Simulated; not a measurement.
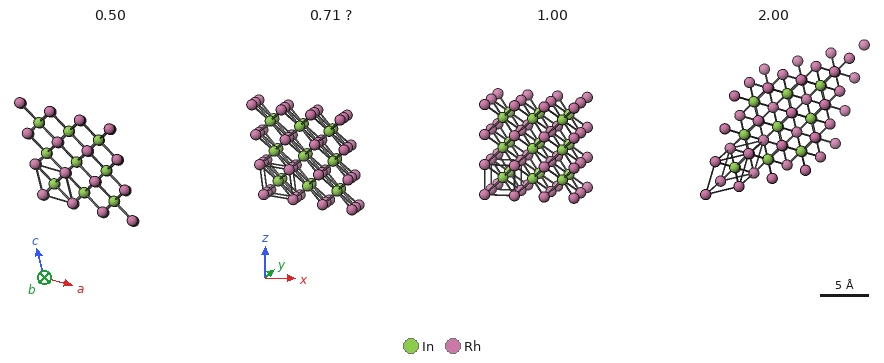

Energy scan for solid InRh (Pm-3m), in which the ratio of the cell's length along [111] to its lengths across, counted as 1 for the reference, is changed at fixed volume (a trigonal path), with the atoms kept at their fractional coordinates. x, y and z are the Cartesian axes of the input. The picture is a ball-and-stick view of the cell of the calculation, repeated 3 × 2 × 3 with one cell outlined, seen slightly off an axis.

All numbers below come from DFT r2SCAN, scalar-relativistic, plane waves, PAW. (plane-wave cutoff 500 eV; k-point mesh 16 × 16 × 16; occupations gaussian; smearing width 0.15 eV; no spin polarisation). Energies (free energies at the smearing named) are counted from the cell as listed in its source, which wasn't relaxed.

| axial ratio over its reference value | energy change (meV/atom) |
| --- | --- |
| 0.50 | 11771 |
| 0.60 | 4504 |
| 0.71 | ? |
| 0.85 | 230 |
| 0.93 | 38 |
| 1.00 | 0 |
| 1.08 | 30 |
| 1.20 | 131 |
| 1.41 | 325 |
| 1.70 | 517 |
| 2.00 | 582 |

Question: Estimate the missing energy from the other rows, and compare with the calculation.

Answer: A straight line between the two neighbours gives 2623 meV/atom. A cubic through the four nearest rows (0.50, 0.60, 0.85, 0.93) gives, with Lagrange weights, (−0.2251)(11771) + (0.7840)(4504) + (0.7260)(230) + (−0.2849)(38) = 1038 meV/atom. The calculation gives 1467 meV/atom, so the cubic is 429 meV/atom too low and the straight line 1156 meV/atom too high, as the curve bends upwards here.

The whole profile:

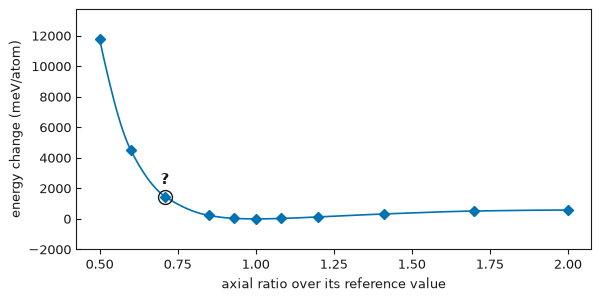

Timing: 11 of the runs behind this (r2SCAN single point; inputs of 2 atoms) took 12 to 42 s of wall time each (median 29 s), on one thread of Arm Neoverse V1. Launch command: `dft run input.yaml --threads 1 --pin off --max-ram 2560MiB --backend cpu --events-out ev --progress --plain --runs-dir out`. The hosts were shared with other jobs. The program was a development build.
